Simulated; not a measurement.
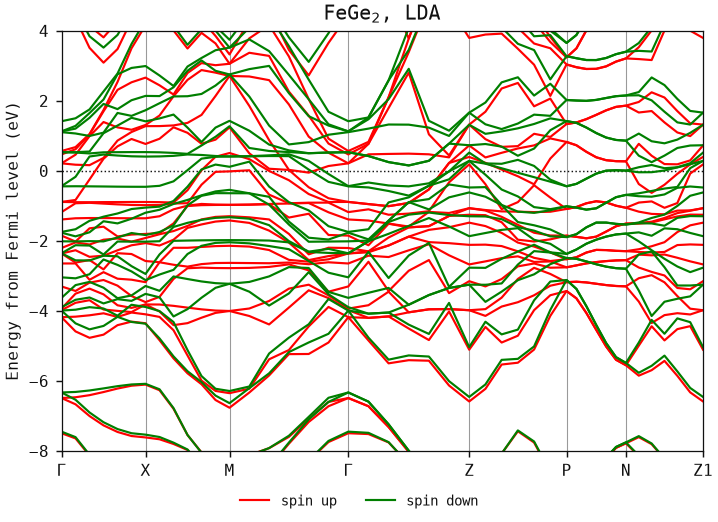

Band structure of FeGe2, space group I4/mcm, 6 atoms in the primitive cell (a = 5.919 Å, c = 4.903 Å (tetragonal axes)). Method: LDA, all-electron LAPW, collinear spin, ferromagnetic start, no spin-orbit coupling, 7×7×7 k mesh, Fermi-Dirac smearing of 0.05 eV. Energies are counted from the Fermi level. The path runs straight from each named point to the next. The path has few k points, so lines between them are rough.

A metal: bands cross the Fermi level along this path. At Γ the nearest levels lie 0.44 eV below and 0.21 eV above the Fermi level.

The run ends ferromagnetic, with 2.24 μB a cell. The magnetic state is the one that this start led to; another may lie lower. The cell is at −10 GPa in this functional. The cell is a database's computed one. Bands are joined in order of energy, so crossings between the computed points show as kinks or gaps. In reduced coordinates of the cell that was run, X is (0, 0, 0.5), M is (−0.5, 0.5, 0.5), Z is (0.422, 0.422, −0.422), P is (0.25, 0.25, 0.25), N is (0, 0.5, 0) and Z1 is (−0.422, 0.578, 0.422).

The LDA band structure behind this (6 atoms in its input) took 98 s (wall time) on 4 threads of Intel Xeon at 2.5 GHz (Skylake/Cascade Lake), with a peak memory of 1.2 GiB. The command was `dft run input.yaml --threads 4 --pin off --max-ram 14336MiB --backend cpu --events-out ev --progress --plain --runs-dir out`. The host was shared, and the program was a development build.
